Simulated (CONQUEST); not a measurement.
# Energy of CrBrO along an even scaling of the cell

System: CrBrO (Pmmn, 6 atoms in the cell).
Method: Kohn-Sham DFT of a periodic cell, PBE, PseudoDojo NC PBE, spin-polarised (CONQUEST 1.3).

The 7 runs differ only in the geometry, by an even scaling of the cell at fixed fractional positions. The structure derives from an entry of the Crystallography Open Database.

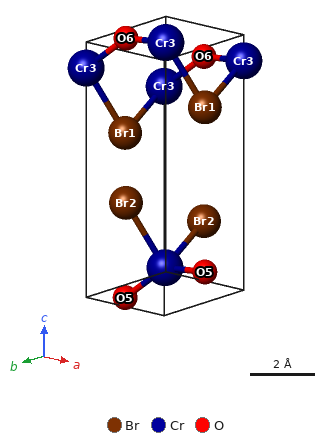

Figure 1. The structure of run 4 (ball-and-stick view of the cell of the calculation, seen at an oblique angle; atoms are numbered from 1 in the order of the input).

## Input of run 4
```
IO.Title CrBrO
IO.Coordinates coords.dat
IO.FractionalAtomicCoords T
IO.Iprint 2
IO.Iprint_init 1
General.NumberOfSpecies 3
General.PseudopotentialType hamann
AtomMove.TypeOfRun static
AtomMove.FullStress T
Grid.PointsAlongX 36
Grid.PointsAlongY 48
Grid.PointsAlongZ 96
DM.SolutionMethod diagon
Diag.MPMesh T
Diag.GammaCentred T
Diag.MPMeshX 5
Diag.MPMeshY 5
Diag.MPMeshZ 2
Diag.kT 0.00183747
minE.SCTolerance 1e-6
SC.MaxIters 100
IO.AtomChargeOutput T
Spin.SpinPolarised T
Spin.FixSpin F
SC.LinearMixingFactor 0.3
SC.MaxPulay 8
%block ChemicalSpeciesLabel
1 79.900 Br
2 52.000 Cr
3 16.000 O
%endblock
%block Br
Atom.SpinNeUp 3.5000
Atom.SpinNeDn 3.5000
%endblock
%block Cr
Atom.SpinNeUp 8.5000
Atom.SpinNeDn 5.5000
%endblock
%block O
Atom.SpinNeUp 3.0000
Atom.SpinNeDn 3.0000
%endblock
```

Command:
```bash
OMP_NUM_THREADS=1 Conquest
```

Lattice vectors (Å) and fractional positions of run 4:
```
   3.232000    0.000000    0.000000
   0.000000    3.863000    0.000000
   0.000000    0.000000    8.360000
Br  0.500000  0.000000  0.680000
Br  0.000000  0.500000  0.320000
Cr  0.000000  0.000000  0.898000
Cr  0.500000  0.500000  0.102000
O   0.500000  0.000000  0.035000
O   0.000000  0.500000  0.965000
```

Run 6 has the same physical settings and fractional positions; its lattice vectors (Å) are:
```
   3.274531    0.000000    0.000000
   0.000000    3.913835    0.000000
   0.000000    0.000000    8.470013
```

## Results, with one run withheld

| run | volume per atom (Å³) | free energy per atom, from the lowest run given (meV) | pressure (GPa) | gap on the mesh (eV) |
| --- | --- | --- | --- | --- |
| 1 | 16.352 | 74.29 | 13.81 | 0.32 |
| 2 | 16.700 | 47.79 | 10.74 | 0.30 |
| 3 | 17.048 | 27.58 | 7.93 | 0.28 |
| 4 | 17.396 | 13.37 | 5.30 | 0.27 |
| 5 | 17.744 | 4.42 | 3.07 | 0.25 |
| 6 | 18.092 | ? | ? | ? |
| 7 | 18.440 | 0.00 | −0.88 | 0.21 |

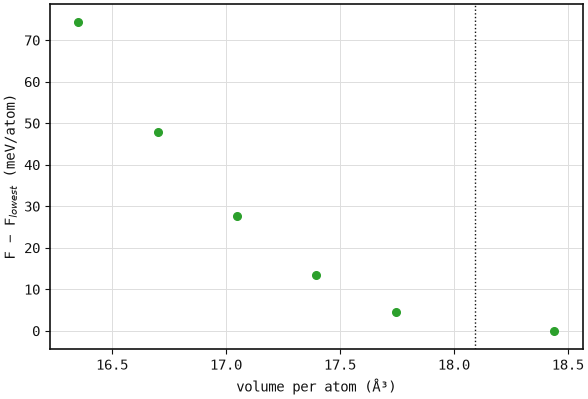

Figure 2. Free energy per atom of the runs given; the dotted line marks run 6.

What should run 6 give?

A cubic polynomial in V^(−2/3) (the Birch–Murnaghan form), fitted to the 6 runs given, misses them by at most 0.07 meV per atom. With x = V^(−2/3) − 0.14974 Å⁻², it reads F = 18.377 + 6782.1 x + 6.1741e+05 x² + 1.2325e+06 x³ (meV per atom). At run 6 it gives 0.08 meV per atom, and the run itself gives 0.05. The slope of the fit gives a pressure −dF/dV of 0.97 GPa there, and the run prints 1.00 GPa. The fit has its minimum at 18.271 Å³ per atom, where V d²F/dV² gives 96.7 GPa. Cell shape and fractional positions are held, so this is the stiffness under even scaling; the relaxed bulk modulus wasn't computed and can be far lower in a crystal of layers, chains or molecules like this one. The gap on the mesh goes, without turning, from 0.32 eV in run 1 to 0.21 eV in run 7; run 6 has 0.23 eV. These are gaps of this functional on this mesh, which can miss the band edges; they aren't the measured gap.

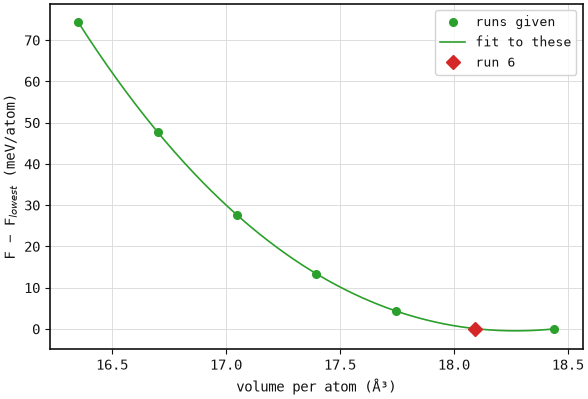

Figure 3. The fit and the withheld run.

## Some lines of the output (run 6)
```
[...]
          DFT Total Energy                 :      -242.635732793834904 Ha
          Free Energy (E-TS)               :      -242.635790295605517 Ha
          DFT Total Energy                 :      -242.635716078111130 Ha
          Free Energy (E-TS)               :      -242.635786097375501 Ha
          DFT Total Energy                 :      -242.635736289305413 Ha
          Free Energy (E-TS)               :      -242.635785879460542 Ha
          DFT Total Energy                 :      -242.635736672432756 Ha
          Free Energy (E-TS)               :      -242.635786096504717 Ha
          DFT Total Energy                 :      -242.635736978678636 Ha
          Free Energy (E-TS)               :      -242.635786097078835 Ha
          DFT Total Energy                 :      -242.635737013436255 Ha
      | Free Energy as E-TS      =      -242.635786097078835 Ha
      |* DFT total energy        =      -242.635737013436255 Ha
    force: Average pressure:      0.99838554 GPa
```

Notes: Semilocal DFT without U tends to delocalise the d electrons of such compounds and to underestimate the gap. With a small basis of atomic orbitals these values can differ much from converged plane-wave results.

Cost: 7 timed runs behind this (PBE equation of state) needed 1.8 to 2.1 min of wall time each (median 2 min), on one thread of Intel Xeon Platinum 8488C (Sapphire Rapids). The hosts were shared, so the times are rough.
